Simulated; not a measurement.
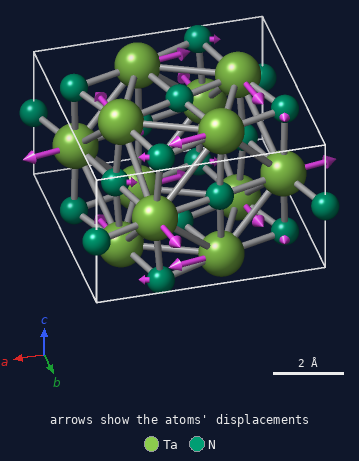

One vibrational mode of a crystal of Ta4N5 at the zone centre. The pink arrows give the relative displacements of the atoms. Style: ball-and-stick. Shown: the conventional cell (2 times the calculation's cell), from a free direction. Lengths and directions refer to the drawn axes.

Level of theory: DFT LDA, scalar-relativistic, plane waves, PAW. Set-up: plane-wave cutoff 420 eV; k-point mesh 10 × 10 × 10; occupations fermi dirac; smearing width 0.15 eV; no spin polarisation.

The frequencies depend somewhat on the k-mesh and the smearing.

**Describe the mode and give its frequency.**

This is the A_g mode at 22.1 meV, optical level 6 of 17, counted from below (close levels taken together), Raman-active by symmetry. The N (2b) atoms stay at rest; atoms of one kind move against one another, with no net shift of any sublattice; the kinetic energy is shared as Ta 99 %, N 1 %.

The LDA phonon run behind this took 11 min of wall time on 4 threads of Intel Xeon at 2.5 GHz (Skylake/Cascade Lake), with a peak memory of 4 GiB. The host was shared, and the program was a development build.
